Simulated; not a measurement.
## Ni2Si: single-point calculation (part 2 of 2)

Continued. System: Ni2Si (12 atoms in the cell). Method: DFT PBE, scalar-relativistic, plane waves, PAW, spin-polarised; cutoff 420 eV, 4×6×4 k-mesh, Gaussian smearing of 0.1 eV, collinear spins. The structure derives from an entry of the Crystallography Open Database.

Geometry of the input (Å; fractional positions):
```
4.9900  0.0000  0.0000
0.0000  3.7200  0.0000
0.0000  0.0000  7.0300
Si 0.2860  0.7500  0.6140
Si 0.7140  0.2500  0.3860
Si 0.2140  0.2500  0.1140
Si 0.7860  0.7500  0.8860
Ni 0.9580  0.7500  0.2030
Ni 0.0420  0.2500  0.7970
Ni 0.5420  0.2500  0.7030
Ni 0.4580  0.7500  0.2970
Ni 0.8250  0.7500  0.5630
Ni 0.1750  0.2500  0.4370
Ni 0.6750  0.2500  0.0630
Ni 0.3250  0.7500  0.9370
```

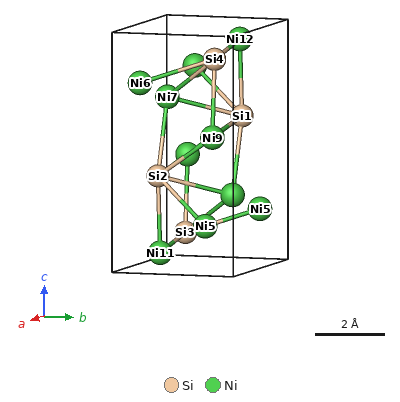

Fig. 1: The input geometry (ball-and-stick view of the cell of the calculation, seen slightly off an axis; atoms are numbered from 1 in the order of the input). An atom can appear more than once, as a periodic image.

**Output, continued**
```
  k-point 0 ↑: bands = ["-86.2702", "-86.2696", "-86.2660", "-86.2660", "-86.1259", "-86.1254", "-86.1191", "-86.1190", "-46.7544", "-46.7520", "-46.7518", "-46.7473", "-46.6950", "-46.6820", "-46.6728", "-46.6620", "-46.6445", "-46.6415", "-46.6206", "-46.6178", "-46.5959", "-46.5946", "-46.5913", "-46.5904", "-46.5547", "-46.5508", "-46.5096", "-46.5092", "-46.4860", "-46.4793", "-46.4550", "-46.4538", "4.5784", "7.1810", "7.2359", "9.0418", "10.6268", "11.0871", "11.8192", "12.2167", "12.4926", "12.6540", "12.8279", "12.9073", "13.1300", "13.2134", "13.3384", "13.4630", "13.8136", "13.8663", "14.0048", "14.0146", "14.1458", "14.2005", "14.5932", "14.6616", "14.7171", "14.8444", "14.9207", "14.9831", "15.0852", "15.2073", "15.3216", "15.3272", "15.4110", "15.4157", "15.4484", "15.5665", "15.7013", "15.7153", "15.7342", "15.9137", "15.9698", "16.0666", "16.1007", "16.2312", "16.3389", "16.3830", "16.6817", "17.0815", "18.0255", "18.2076", "19.3012", "19.5438", "19.8307", "20.2406", "20.9098", "20.9415", "21.4463", "21.8406", "22.3699", "22.5874", "23.5089", "23.5597", "23.8686", "24.9770", "25.1417", "25.1755", "25.7527", "26.2061", "26.4158", "27.1334", "27.5558", "27.6351", "27.8228", "27.8422"]
  k-point 1 ↑: bands = ["-86.2701", "-86.2697", "-86.2660", "-86.2660", "-86.1258", "-86.1255", "-86.1191", "-86.1190", "-46.7543", "-46.7532", "-46.7503", "-46.7477", "-46.6937", "-46.6852", "-46.6699", "-46.6630", "-46.6441", "-46.6420", "-46.6201", "-46.6182", "-46.5958", "-46.5948", "-46.5912", "-46.5905", "-46.5542", "-46.5514", "-46.5095", "-46.5092", "-46.4850", "-46.4802", "-46.4549", "-46.4540", "4.7612", "6.1450", "8.2681", "9.0536", "10.6973", "11.2366", "11.4533", "12.1077", "12.4456", "12.5657", "12.8580", "13.0360", "13.1753", "13.2162", "13.2859", "13.5650", "13.7728", "13.8044", "13.8227", "13.9391", "14.2308", "14.4627", "14.4893", "14.5728", "14.5870", "14.8102", "15.0164", "15.0665", "15.0839", "15.1079", "15.3390", "15.4001", "15.4260", "15.5446", "15.5783", "15.6030", "15.6506", "15.7648", "15.8135", "15.9521", "15.9689", "16.0043", "16.1406", "16.2785", "16.3563", "16.5365", "16.6998", "17.0089", "17.5382", "18.3163", "18.5865", "18.6896", "20.6460", "20.7649", "21.2491", "21.2819", "21.3267", "21.8691", "22.0502", "23.1654", "23.4731", "23.8722", "23.8884", "24.6616", "24.8547", "24.9488", "25.6781", "26.2537", "26.3614", "26.6675", "26.8977", "27.5088", "27.6153", "28.2194"]
  k-point 2 ↑: bands = ["-86.2699", "-86.2699", "-86.2660", "-86.2660", "-86.1257", "-86.1257", "-86.1190", "-86.1190", "-46.7540", "-46.7540", "-46.7488", "-46.7488", "-46.6901", "-46.6901", "-46.6658", "-46.6658", "-46.6431", "-46.6431", "-46.6191", "-46.6191", "-46.5953", "-46.5953", "-46.5908", "-46.5908", "-46.5528", "-46.5528", "-46.5094", "-46.5094", "-46.4825", "-46.4825", "-46.4545", "-46.4545", "5.2974", "5.2974", "8.9209", "8.9209", "10.9474", "10.9474", "11.6901", "11.6901", "12.5428", "12.5428", "12.7671", "12.7671", "13.3186", "13.3186", "13.4601", "13.4601", "13.7120", "13.7120", "13.8088", "13.8088", "14.3441", "14.3441", "14.5257", "14.5257", "14.7974", "14.7974", "15.0795", "15.0795", "15.1149", "15.1149", "15.3322", "15.3322", "15.4866", "15.4866", "15.6073", "15.6073", "15.7637", "15.7637", "15.8884", "15.8884", "16.2081", "16.2081", "16.2394", "16.2394", "16.2607", "16.2607", "16.9097", "16.9097", "17.5264", "17.5264", "18.7064", "18.7064", "20.3645", "20.3645", "21.3005", "21.3005", "21.8451", "21.8451", "23.3220", "23.3220", "23.8919", "23.8919", "24.4927", "24.4927", "24.7777", "24.7777", "24.8470", "24.8470", "26.2222", "26.2222", "27.3335", "27.3335", "27.7893", "27.7893"]
  k-point 35 ↓: bands = ["-86.2677", "-86.2677", "-86.2677", "-86.2677", "-86.1225", "-86.1225", "-86.1225", "-86.1225", "-46.7518", "-46.7518", "-46.7518", "-46.7518", "-46.6794", "-46.6794", "-46.6794", "-46.6794", "-46.6399", "-46.6399", "-46.6399", "-46.6399", "-46.5847", "-46.5847", "-46.5847", "-46.5847", "-46.5281", "-46.5281", "-46.5281", "-46.5281", "-46.4705", "-46.4705", "-46.4705", "-46.4705", "8.0697", "8.0697", "8.0697", "8.0697", "10.1594", "10.1594", "10.1594", "10.1594", "12.8555", "12.8555", "12.8555", "12.8555", "13.3065", "13.3065", "13.3065", "13.3065", "13.8978", "13.8978", "13.8978", "13.8978", "14.3148", "14.3148", "14.3148", "14.3148", "14.7040", "14.7040", "14.7040", "14.7040", "15.1112", "15.1112", "15.1112", "15.1112", "15.3621", "15.3621", "15.3621", "15.3621", "15.5872", "15.5872", "15.5872", "15.5872", "15.8653", "15.8653", "15.8653", "15.8653", "16.5857", "16.5857", "16.5857", "16.5857", "17.8350", "17.8350", "17.8350", "17.8350", "19.9260", "19.9260", "19.9260", "19.9260", "22.6933", "22.6933", "22.6933", "22.6933", "24.0277", "24.0277", "24.0277", "24.0277", "27.3100", "27.3100", "27.3100", "27.3100", "27.8381", "27.8381", "27.8381", "27.8381", "29.4833", "29.4833"]
--- Löwdin populations: 12 sites ---
  site symbol       q [e]    m [muB]
     0     Si      4.4316     0.0000
     1     Si      4.4316     0.0000
     2     Si      4.4316     0.0000
     3     Si      4.4316     0.0000
     4     Ni     17.5596     0.0000
     5     Ni     17.5596     0.0000
     6     Ni     17.5596     0.0000
     7     Ni     17.5596     0.0000
     8     Ni     17.5602     0.0000
     9     Ni     17.5602     0.0000
    10     Ni     17.5602     0.0000
    11     Ni     17.5602     0.0000
  spilling = 0.011214 (of n_electrons = 160.000000)
```

**File populations.tsv**
```
# site	symbol	l	j	q_up	q_dn
# orbitals = lowdin
# n_electrons = 160.000000
# spilling = 0.011214
0	Si	0_3S	-	0.680987	0.680987
0	Si	1_3P	-	1.534817	1.534817
1	Si	0_3S	-	0.680987	0.680987
1	Si	1_3P	-	1.534817	1.534817
2	Si	0_3S	-	0.680987	0.680987
2	Si	1_3P	-	1.534817	1.534817
3	Si	0_3S	-	0.680987	0.680987
3	Si	1_3P	-	1.534817	1.534817
4	Ni	0_3S	-	0.995449	0.995449
4	Ni	0_4S	-	0.305722	0.305723
4	Ni	1_3P	-	2.997817	2.997817
4	Ni	2_3D	-	4.480822	4.480822
5	Ni	0_3S	-	0.995449	0.995449
5	Ni	0_4S	-	0.305722	0.305723
5	Ni	1_3P	-	2.997817	2.997817
5	Ni	2_3D	-	4.480822	4.480822
6	Ni	0_3S	-	0.995449	0.995449
6	Ni	0_4S	-	0.305722	0.305723
6	Ni	1_3P	-	2.997817	2.997817
6	Ni	2_3D	-	4.480822	4.480822
7	Ni	0_3S	-	0.995449	0.995449
7	Ni	0_4S	-	0.305722	0.305723
7	Ni	1_3P	-	2.997817	2.997817
7	Ni	2_3D	-	4.480822	4.480822
8	Ni	0_3S	-	0.994302	0.994302
8	Ni	0_4S	-	0.305731	0.305731
8	Ni	1_3P	-	2.997025	2.997025
8	Ni	2_3D	-	4.483044	4.483042
9	Ni	0_3S	-	0.994302	0.994302
9	Ni	0_4S	-	0.305731	0.305731
9	Ni	1_3P	-	2.997025	2.997025
9	Ni	2_3D	-	4.483044	4.483042
10	Ni	0_3S	-	0.994302	0.994302
10	Ni	0_4S	-	0.305731	0.305731
10	Ni	1_3P	-	2.997025	2.997025
10	Ni	2_3D	-	4.483044	4.483042
11	Ni	0_3S	-	0.994302	0.994302
11	Ni	0_4S	-	0.305731	0.305731
11	Ni	1_3P	-	2.997025	2.997025
11	Ni	2_3D	-	4.483044	4.483042
```

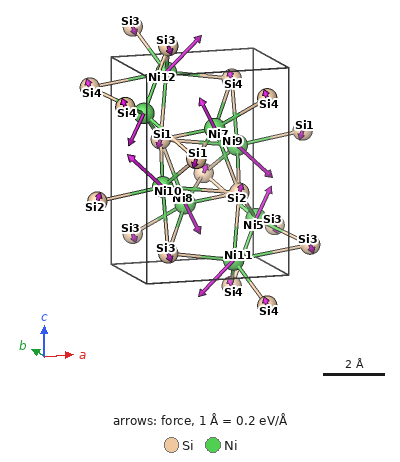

Fig. 2: Forces on the atoms as pink arrows (ball-and-stick view of the cell of the calculation, seen slightly off an axis; bonded neighbours outside the cell are drawn too; atoms are numbered from 1 in the order of the input). The largest act on Ni9, Ni10, Ni11, Ni12 (0.35 eV/Å); Ni5, Ni6, Ni7, Ni8 (0.25 eV/Å). The geometry is not a stationary point of this energy.

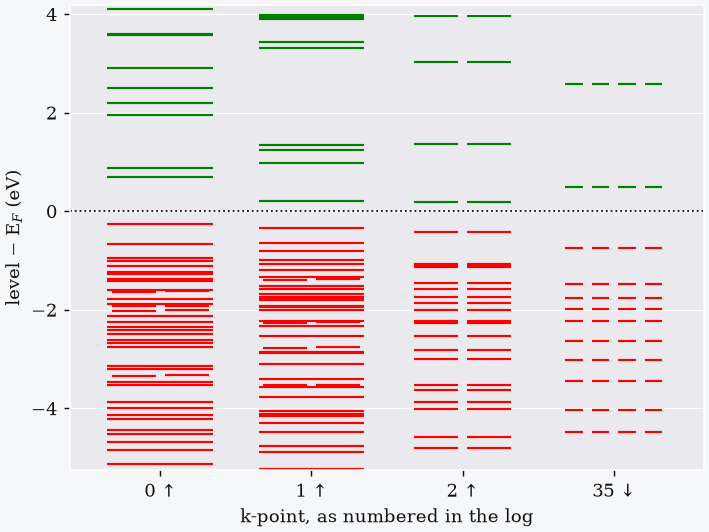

Fig. 3: Kohn–Sham levels near the Fermi level (dotted) at the few k-points that the log prints; levels within 0.02 eV of each other stand side by side. The system is metallic on the full mesh.

Timing: a run of the PBE single point behind this (12 atoms in its input) needed 91 s on 2 threads of Intel Xeon at 2.5 GHz (Skylake/Cascade Lake), with a peak memory of 0.94 GiB. The command was `dft run input.yaml --threads 2 --pin off --max-ram 5120MiB --backend cpu --events-out ev --progress --plain --runs-dir out`. The host was shared, and the program was a development build.
